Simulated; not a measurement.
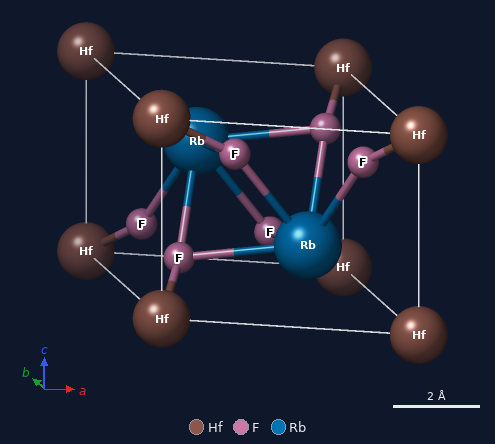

The figure gives a ball-and-stick picture of the atoms, viewed slightly off an axis. The edges of the conventional unit cell are marked. Cell: a = 6.15 Å, b = 6.15 Å, c = 4.83 Å, α = 90.00°, β = 90.00°, γ = 120.00°.

The structure is a structure as deposited in the Crystallography Open Database, scaled to 100.8 % of the listed volume; no relaxation was done. A calculation with the program used it as input.

**What can be read from this drawing?**

The stoichiometry is Rb2HfF6. The lattice is primitive hexagonal and the space group P-3m1 (No. 164). There are 9 atoms in the cell: 2 Rb, 1 Hf, 6 F. Around each Hf lie six F in a distorted octahedral arrangement at about 2.0 Å. F bonds to four Rb and one Hf (about 2.9 to 3.1 Å to Rb, 2.0 Å to Hf). The Rb atoms are each bonded to twelve F at about 2.9 to 3.1 Å. With all bonds counted the structure is a three-dimensional framework. Leaving out the bonds to Rb, what remains is separate HfF6 groups.

Results below were computed with DFT, PAW plane waves, PBE; the settings were wavefunction cutoff 420 eV, a 5×5×5 sampling of the Brillouin zone, Fermi-Dirac smearing of 0.1 eV, no spin polarisation.

**How large a gap does the method give, if there is one?**

An insulator at this level, with a gap of 6.43 eV on the k-mesh.

**How charged are the atoms, by the Bader scheme?**

Rb +0.91 e; Hf +2.79 e; F -0.77 e.

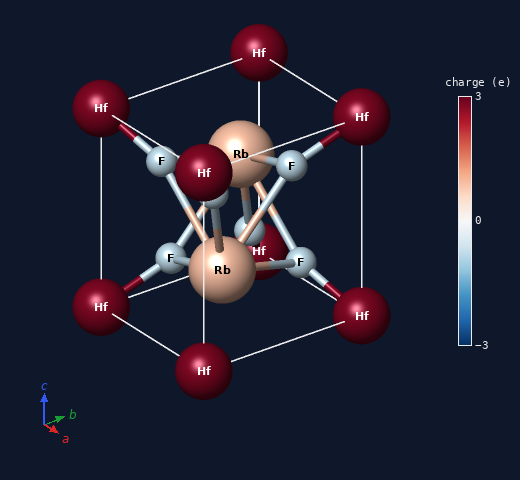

The atoms coloured by those charges. The run's cell of 9 atoms is drawn.

**Is the structure relaxed at this level of theory?**

No. The largest force is 0.70 eV/Å, on F. The pressure is 0.2 GPa. The stress isn't hydrostatic: its largest component is 2.1 GPa in size.

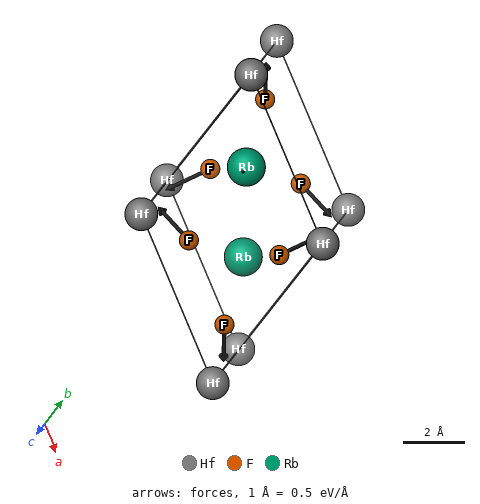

The forces as arrows. The run's cell of 9 atoms is drawn.

Cost: the run behind this (9 atoms in its input) took 2.1 min of wall time on one thread (processor not recorded). Launch command: `dft run input.yaml --threads 1 --pin off --max-ram 2560MiB --backend cpu --events-out ev --progress --plain --runs-dir out`. The program was a development build.
